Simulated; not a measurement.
## Si$_{24}$C$_{23}$N: single-point calculation (part 1 of 2)

Si$_{24}$C$_{23}$N (defect cell, 48 atoms in the cell), computed with DFT PBE, scalar-relativistic, plane waves, PAW, spin-polarised.

The structure derives from an entry of the Crystallography Open Database.

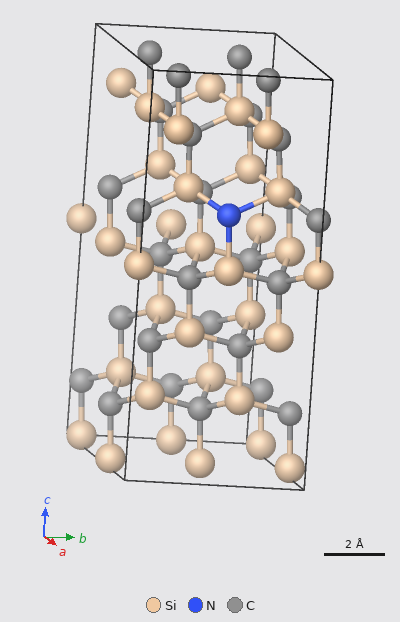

Fig. 1: The input geometry (ball-and-stick view of the cell of the calculation, seen slightly off an axis). An atom can appear more than once, as a periodic image. Near neighbours in the periodic cell (some may lie outside the picture): Si has 4 C at 1.88 to 1.91 Å; Si has 3 C at 1.86 to 1.88 Å and 1 N at 1.93 to 1.94 Å; N has 4 Si at 1.93 to 1.94 Å; C has 4 Si at 1.86 to 1.91 Å.

## Key numbers

- outcome: converged
- electrons treated: 193
- free energy: −21423.8111 eV
- Fermi energy: 11.529 eV
- gap on the k-point mesh: none (metallic)
- net moment of the cell: 0.00 μB
- integrated absolute moment: 0.00 μB
- largest force (length of the vector): 0.031 eV/Å
- hardware: 4 threads of Intel Xeon (Granite Rapids), 32 GiB of memory available, shared host
- wall time: 12 s (CPU time 45 s)
- peak memory: 2.2 GiB

The program warns: the state was not tested for a lower one. The k-point mesh is coarse for a cell of this size, so the results may not be converged.

## Input file
```yaml
crystal:
  lattice:
    - [-6.1556, 0.0, 0.0]
    - [-3.0778, -5.335, 0.0]
    - [-3.0778, 0.0, 15.1219]
  atoms:
    - { symbol: Si, position: [0.9867130054, 0.1680150356, 0.8582001244] }
    - { symbol: Si, position: [0.4883644508, 0.1671691306, 0.8557244356] }
    - { symbol: Si, position: [0.986605505, 0.6662052703, 0.8584685794] }
    - { symbol: Si, position: [0.4884204026, 0.6661679546, 0.8584609957] }
    - { symbol: Si, position: [0.9056202079, 0.8306159925, 0.3579558942] }
    - { symbol: Si, position: [0.4048867959, 0.8335066929, 0.3564018649] }
    - { symbol: Si, position: [0.905609595, 0.3348517817, 0.3579528249] }
    - { symbol: Si, position: [0.4013600294, 0.3348809706, 0.3579149954] }
    - { symbol: Si, position: [0.9890196191, 0.5002071946, 0.5215469835] }
    - { symbol: Si, position: [0.4876725306, 0.5004342939, 0.5240002715] }
    - { symbol: Si, position: [0.9878649067, 0.0001298752, 0.5239976142] }
    - { symbol: Si, position: [0.4877573013, 0.0001099333, 0.5239973841] }
    - { symbol: Si, position: [0.7377593698, 0.4998187439, 0.0244005207] }
    - { symbol: Si, position: [0.2374023821, 0.5004151343, 0.0244668142] }
    - { symbol: Si, position: [0.7378374564, 1.0002422184, 0.0244245953] }
    - { symbol: Si, position: [0.2371974117, 1.0002415453, 0.0244350148] }
    - { symbol: Si, position: [0.7329249889, 0.8415059417, 0.6921622195] }
    - { symbol: Si, position: [0.2366748428, 0.8336681188, 0.6926252241] }
    - { symbol: Si, position: [0.7330857604, 0.3300857528, 0.6920724364] }
    - { symbol: Si, position: [0.2442619718, 0.3300977867, 0.6920498945] }
    - { symbol: Si, position: [0.8204452764, 0.1670874576, 0.1917371532] }
    - { symbol: Si, position: [0.3209173083, 0.1664837851, 0.1914708628] }
    - { symbol: Si, position: [0.8201712346, 0.6672182544, 0.1912708838] }
    - { symbol: Si, position: [0.3211012924, 0.6671876125, 0.1912652566] }
    - { symbol: "N", position: [0.9246033892, 0.500606519, 0.6497214826] }
    - { symbol: C, position: [0.4234518016, 0.5031359915, 0.6495244034] }
    - { symbol: C, position: [0.9273813681, 0.9991865433, 0.6495563398] }
    - { symbol: C, position: [0.4234558017, 0.9991931067, 0.6495470704] }
    - { symbol: C, position: [0.6750393943, 0.4997457987, 0.1499302636] }
    - { symbol: C, position: [0.1749151362, 0.5000036692, 0.1498929888] }
    - { symbol: C, position: [0.6747106521, 0.0007610416, 0.1499192476] }
    - { symbol: C, position: [0.1743608677, 0.0007636201, 0.1499118329] }
    - { symbol: C, position: [0.9251832354, 0.1668419542, 0.9825011121] }
    - { symbol: C, position: [0.4256133907, 0.1670742382, 0.9813795432] }
    - { symbol: C, position: [0.9249501578, 0.6668150117, 0.9828245174] }
    - { symbol: C, position: [0.425117719, 0.666807341, 0.982819671] }
    - { symbol: C, position: [0.8412214439, 0.8329681151, 0.4843435799] }
    - { symbol: C, position: [0.3420426569, 0.8334911761, 0.4821967186] }
    - { symbol: C, position: [0.8411816023, 0.3337111942, 0.4843508014] }
    - { symbol: C, position: [0.3405870739, 0.3336849659, 0.4843165096] }
    - { symbol: C, position: [0.6764039067, 0.831459017, 0.815362313] }
    - { symbol: C, position: [0.1746739947, 0.8334808599, 0.8168653248] }
    - { symbol: C, position: [0.6765727586, 0.3348462914, 0.8152470097] }
    - { symbol: C, position: [0.1729577267, 0.3348592058, 0.8152450662] }
    - { symbol: C, position: [0.7575924728, 0.1667613646, 0.3178453199] }
    - { symbol: C, position: [0.2582376075, 0.166681015, 0.3165860997] }
    - { symbol: C, position: [0.7583111058, 0.6667419963, 0.3164739165] }
    - { symbol: C, position: [0.258228527, 0.6667548606, 0.3164623688] }
magnetization:
  spin_polarized: true
basis:
  ecutwfc: 420
  fft_grid_basis: typed
kpoints:
  mp_grid: { grid: [2, 2, 2] }
hamiltonian:
  xc: pbe
  pseudopotentials: { kind: paw }
scf:
  occupations: { method: gaussian, width: 0.05 }
  n_extra_bands: 18
output:
  forces: true
  stress: false
  eigenvalues: true
  bader: false
  write_density: false
  volumetric_format: npy
  populations: true
  band_densities:
    - { e_range: [-0.25, 0.25] }
    - { e_range: [-1.2, 0.0] }
    - { e_range: [0.0, 1.2] }
  dos:
    e_range: [-30, 8]
    de: 0.02
    method: { smearing: { sigma: 0.03, scheme: gaussian } }
    projected: { site_lists: { C: [C], "N": ["N"], Si: [Si] } }
checkpoint:
  read: start.run
  write: ck
  compress: false
  write_wavefunctions: false
  write_every: 100000
```

Command:
```bash
dft run input.yaml --threads 4 --pin off --max-ram 10240MiB --backend cpu --events-out ev --progress --plain --runs-dir out
```

## Output
```
Warning: checkpoint.read: spin seed differs: saved a716e41b9e94…, current 083a080d8c0e…; the loaded state replaces the seed-built initial guess (but the starting_ns of a DFT+U solve that opens without the state's occupation matrices), so the run may converge into the producing seed's basin, or, where the symmetry group that follows from this deck's starting moments and starting_ns does not hold the saved magnetisation, lose that magnetisation at its first build. Where atoms have moved since the state was saved, this difference can also decide whether moments are moved with them. A self-consistent run of this deck without the state starts from its starting moments and, under a DFT+U term, its starting_ns
scf.n_extra_bands = 18 over 97 filled bands (N_el = 193.0): the run solves 115 bands
Engine: dft, x86_64-unknown-linux-gnu
Pseudopotentials: kind: paw
Pseudopotential: Si, paw, valence charge 4, recommended cutoff 420 eV (normal), Si.paw
Pseudopotential: N, paw, valence charge 5, recommended cutoff 420 eV (normal), N.paw
Pseudopotential: C, paw, valence charge 4, recommended cutoff 420 eV (normal), C.paw
Functional definition: PBE
  parameter kappa = 0.804
  parameter beta = 0.06672455060314922
  exchange = pbe_x(kappa = kappa, mu = beta*pi^2/3)
  correlation = pbe_c(beta = beta)
Crystal: 48 atoms, lattice volume = 496.605 Å³
Basis set: ecut = 420 eV, 9737 PW (Γ), exchange–correlation on 90×90×216 points (8 copies of the dense FFT grid, shifted against one another)
Bands: 115, of which v1, the nominal top of the filled ones, is band 97 counted from 1 (96 counted from 0)
Symmetry: 1 space group operations
Space group: P1 (ITA 1), of the structure as read, at distance tolerance 7.9e-5 Å
k-points: 8
Non-local potential: Si, projectors of the file, l = 0: 2, l = 1: 2, l = 2: 2
Non-local potential: N, projectors of the file, l = 0: 2, l = 1: 2, l = 2: 1
Non-local potential: C, projectors of the file, l = 0: 2, l = 1: 2, l = 2: 1
PAW form: soft (Blöchl's): semilocal exchange-correlation on the pseudo side does not see the compensation charge
PAW one-centre angular grid: Si, 110 points (default); XC on 64 Gauss nodes
PAW one-centre angular grid: N, 110 points (default); XC on 64 Gauss nodes
PAW one-centre angular grid: C, 110 points (default); XC on 64 Gauss nodes
Initial density: read from a saved state, or passed on in memory by an earlier SCF of this step, an earlier step, the calling program or the single point that the run made first
Stability of the state it starts from, as read at its close in the collinear treatment: not read negative (Ritz values of 1 − χ₀K, real part plus size of imaginary part, from 0.99 to 1.0, by its mixing steps under no symmetry); its run was given moments
Initial wavefunctions: pseudopotential atomic-orbital guess
Functional: x = pbe(κ = 0.804, μ = 0.2195149727645171), c = pbe(β = 0.06672455060314922)
iter 1 solved again at ethr=6.63e-8 eV; its pass at ethr=3.10e-3 eV (dr2=1.28e-4 eV) is discarded
SCF iter   1: F=—  HF=-21423.810802 eV  |F-HF|=—  |Δ(HF+E_count)|=         —  Δρ=3.88e-7 (↑3.88e-7 ↓3.79e-7)  dr2=1.10e-8  dr2_m=2.83e-12  M=0.000 μB ∫|m|=0.000 μB  β_m=0.30  ethr=6.63e-8  ⟨swp⟩=4.0  Hψ=15614  notcnv=0
eigensolver tolerance schedule: the retry pair's looser diagonalisation over-reported the residual by 11596.07 of it (diagonalisation noise at 0.33 of the residual, at the tolerance the schedule requests for it); recorded, not acted on — ethr = c·dr2/N_el stays at c = 1.0e-1
preconditioner: auto → Resta (q_TF=auto, 2.331 Å⁻¹)  ε∞=6.2  [insulator: Δε(μ)=0.124 eV  Ē_g=10.191 eV  σ=0.050 eV  W_gap=0.92  n_scr=102 (ndim 8)  ℏωp=23.1 eV  f_vac=0.000  D(μ)=2.26/eV (n_scr^D=4)  ε∞_Penn≈6.2]
spin=Collinear: Resta preconditioning applied to the charge; magnetization (m = ρ↑ − ρ↓) channel mixes plain (no charge-response kernel on spin).
SCF iter   2: F=—  HF=-21423.811072 eV  |F-HF|=—  |Δ(HF+E_count)|=   2.69e-4  Δρ=2.81e-7 (↑2.77e-7 ↓2.81e-7)  dr2=6.98e-9  dr2_m=1.65e-12  M=0.000 μB ∫|m|=0.000 μB  β_m=0.54  ethr=5.72e-12  ⟨swp⟩=10.2  Hψ=7240  notcnv=0
SCF iter   3: F=-21423.811072 eV  HF=-21423.811072 eV  |F-HF|=1.14e-9  |Δ(HF+E_count)|=  9.71e-10  Δρ=1.89e-7 (↑1.89e-7 ↓1.86e-7)  dr2=1.79e-9  dr2_m=4.49e-13  M=0.000 μB ∫|m|=0.000 μB  ethr=3.61e-12  ⟨swp⟩=1.1  Hψ=4471  notcnv=0
SCF 1 converged in 3 iterations: F = -21423.811072 eV  dr2 = 1.79e-9
  greatest PAW one-centre occupation: 0.790 electrons in one spin orbital (limit 2), on the N atom at site 24 (counted from 0), in its partial waves of l = 0
SCF converged after 3 iterations
Magnetization: 0.0000 μB (96.5000 up, 96.5000 down)
Absolute magnetization: 0.0000 μB (∫|ρ↑−ρ↓|, with the PAW one-centre terms)
Spin contamination: 0.0000 ħ² per cell (⟨S²⟩ above its minimum at these occupations)
Per-site moments (μB) at R_I (Å): [(-1.1956555391942094e-8, 0.7753669837507322), (-1.1294086172502011e-8, 0.7802128259066567), (-1.0202026015776043e-8, 0.7757094555643206), (-1.0639369440611247e-8, 0.7757264841547756), (4.904120028210101e-9, 0.7744501925863256), (1.0491346219264428e-8, 0.7741346277719899), (4.399017768364853e-9, 0.7743676024695746), (4.416161106675191e-9, 0.774376631832818), (4.6066917740121827e-8, 0.7681378604390915), (-5.34539357984936e-9, 0.7744654272849525), (-6.783388429797436e-9, 0.774367122083177), (-6.976078790560674e-9, 0.7743769870500772), (2.10013256418699e-9, 0.7777958410480142), (3.794638961243356e-9, 0.7776722830861159), (2.290905992597322e-9, 0.7776603753922173), (2.559453405867584e-9, 0.7776767593322225), (2.1828830246636974e-8, 0.7688135502952801), (-2.3335311321936097e-8, 0.7749829935321078), (2.2490957480141594e-8, 0.7686408741352445), (2.26704471493515e-8, 0.7687613670615633), (7.194051926212901e-9, 0.777138495498633), (5.674385536915588e-9, 0.7769545064312232), (5.3539306637520304e-9, 0.7770526878753097), (5.444188672243772e-9, 0.7770324982501429), (5.345978047044216e-8, 0.7947543057993445), (-1.9890495591901095e-8, 0.774940450458036), (-2.9003077129531574e-9, 0.7748960388870605), (-5.581713298753882e-9, 0.7747953711072757), (1.3112803153540054e-8, 0.7770324982501429), (1.0434438744446259e-8, 0.7784476966039604), (-3.1645735389588567e-9, 0.7769545064312232), (-2.61254153289666e-9, 0.777050047455377), (-2.2356684486392776e-8, 0.7753669837507322), (2.806143951636177e-8, 0.7812651133161829), (-1.3821359774397163e-8, 0.7757094555643206), (-1.2701548506807678e-8, 0.7757264841547756), (-1.4689967846732519e-8, 0.7681942359130762), (2.7422646381599655e-8, 0.7779208137790864), (-1.7265713599561047e-8, 0.7681378604390915), (-1.6924177044904194e-8, 0.7682446903285385), (-1.3451820993078725e-8, 0.7688135502952801), (4.428654881669699e-8, 0.7749829935321078), (4.3541671038940594e-9, 0.7686408741352445), (3.8911690183377314e-9, 0.7687613670615633), (3.707387322934496e-8, 0.7805411955683915), (-2.6244393828694563e-9, 0.7741346277719899), (-9.84949033156049e-9, 0.7745555810579305), (-1.3317727757679562e-8, 0.7744111861460974)]
Free energy (F): -21423.811072 eV
Harris-Foulkes:  -21423.811072 eV  (|F-HF|=1.14e-9)
Internal energy: -21423.808243 eV  (E = F + TS)
E sigma→0 (E₀):  -21423.809658 eV
Entropy (-TS):   -0.002828 eV (-0.059 meV/atom)
Fermi energy:    11.528536 eV
```
